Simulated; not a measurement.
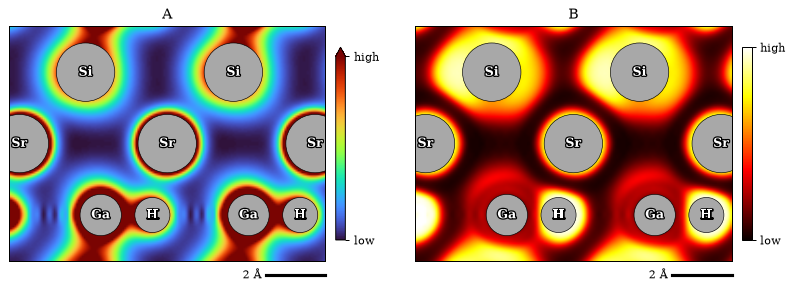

SrGaSiH: 2 fields on the (110) plane of the conventional cell, with unlabelled colour scales. Grey discs cover the atomic cores.

Space group P3m1; started from the measured structure prototype, which need not be the ambient phase.

The calculation used DFT, HSE06, plane waves, PAW.

Which field does each panel show? The fields are: electron localisation function and valence pseudo-density.

Panel A: valence pseudo-density. Panel B: electron localisation function. From the grid: Ga–H (1.74 Å): ρ is about 0.61 e/Å³ halfway; the ELF climbs to about 1 towards the hydrogen. Sr–H (2.46 Å): the density is about 0.22 e/Å³ at the midpoint; the ELF climbs to about 1 towards the hydrogen.

Run time: the HSE06 single point behind this (4 atoms in its input) took 66 s (wall time) on 2 threads of Intel Xeon 6975P-C (Granite Rapids). The host was shared, so the time is rough. The program was a development build.
